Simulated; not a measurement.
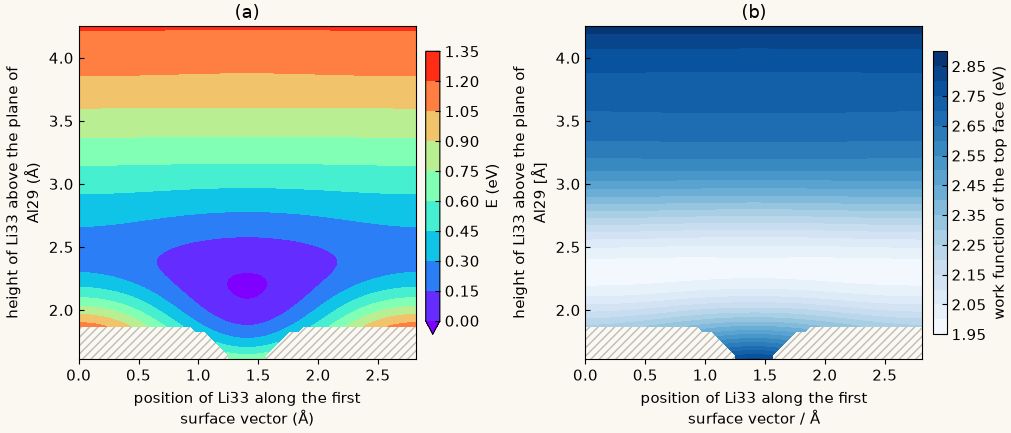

Li on an Al(001) slab cut from the P6_3/mmc phase, its upper half relaxed before the scan (32 atoms of substrate and one adsorbate in a 2 × 2 cell). Li is moved along a line over the surface and along the normal, above a rigid substrate. First axis: position of Li33 along the first surface vector, from above Al29. Second axis: height of Li33 above the plane of Al29. The grid has 6 × 7 points; 25 points were computed and 12 follow by symmetry. At 5 points there is no value (left out of the scan, as a rule where atoms come close). Points are written as (first, second). All energies are given in eV relative to the lowest grid point. These are results of DFT LDA, scalar-relativistic, plane waves, PAW, not measurements. Settings: cutoff 420 eV, k-mesh 6×6×1, gaussian smearing 0.1 eV, spin-polarised.

Panel (a) is the energy and panel (b) the computed work function of the top face on the same grid.

The picture shows filled contours, hatched blanks where no value was computed. Between grid points the surface is interpolated.

How does the work function of the top face vary over the map, and what is it at the lowest grid point?

Leaving out the highest fifth of the energies, it runs from 1.97 eV at (0.00 Å, 2.30 Å) [nearest 1 Al at 2.30 Å] to 2.81 eV at (1.41 Å, 1.61 Å) [nearest 2 Al at 2.14 Å]. At the lowest grid point, (1.41 Å, 2.30 Å) [nearest 2 Al at 2.70 Å], it is 1.99 eV.

```
second ↓, first →  0.00  0.47  0.94  1.41  1.88  2.35
             4.25  2.88  2.88  2.88  2.88  2.88  2.88
             3.55  2.69  2.70  2.70  2.70  2.70  2.70
             3.05  2.51  2.51  2.51  2.51  2.51  2.51
             2.65  2.18  2.17  2.16  2.16  2.16  2.17
             2.30  1.97  1.97  1.98  1.99  1.98  1.97
             1.96  2.17  2.20  2.25  2.27  2.25  2.20
             1.61     –     –     –  2.81     –     –
```

PAW datasets: the set soft_1.

The run behind this (33 atoms in its input) took 67 min (wall time) on 2 threads of Intel Xeon 6975P-C (Granite Rapids). The command was `dft run input.yaml --threads 2 --pin off --max-ram 6144MiB --backend cpu --events-out ev --progress --plain --runs-dir out`. The host was shared, and the program was a development build.
